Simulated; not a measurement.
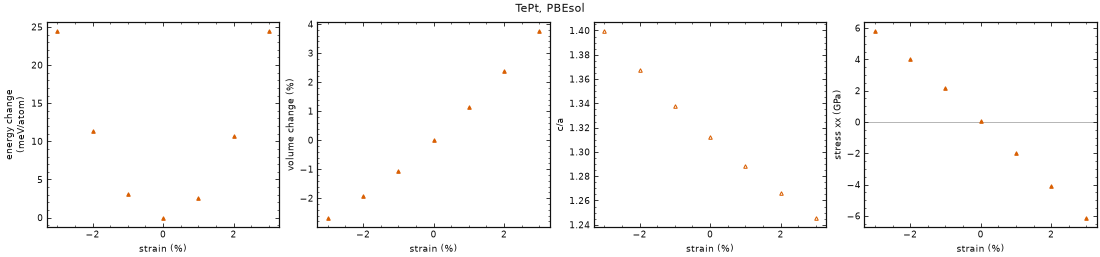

The plot gives the computed energy change, volume change, c/a and stress xx against strain for TePt, space group P6_3/mmc (No. 194).

Cell as given: a = 4.223 Å, b = 4.223 Å, c = 5.542 Å, α = 90.00°, β = 90.00°, γ = 120.00°; 4 atoms.

Calculation: energy, stress and cell of a relaxed crystal along a series of strains, atoms and what the cell freedom names relaxed within the symmetry; stress is positive in compression; plane waves with PAW datasets, Γ-centred k mesh; energies extrapolated to zero smearing. Level: PBEsol, no spin polarisation.

- wave cutoff: 420 eV
- k mesh: 12×12×10
- occupations: Gaussian
- smearing width: 0.1 eV
- strain kind: biaxial in the ab plane
- cell freedom: length and tilt of c free

The stress yy equals the stress xx.

Does the undistorted structure sit at the bottom of the curve?

Yes: the energy rises on both sides of the starting structure, which is therefore a minimum along this path.

What does the volume change do across the range?

It rises from −2.67 % at strain −3 % to 3.75 % at 3 %.

Wall-clock times with 4 atoms in the input: PBEsol single point, 18 s; PBEsol cell relaxation (6 runs), 75 s to 1.7 min each. They ran on one thread of Intel Xeon Platinum 8259CL (Skylake/Cascade Lake). Each time covers all that its run computed. The hosts were shared, so the times are rough. The program was a development build.
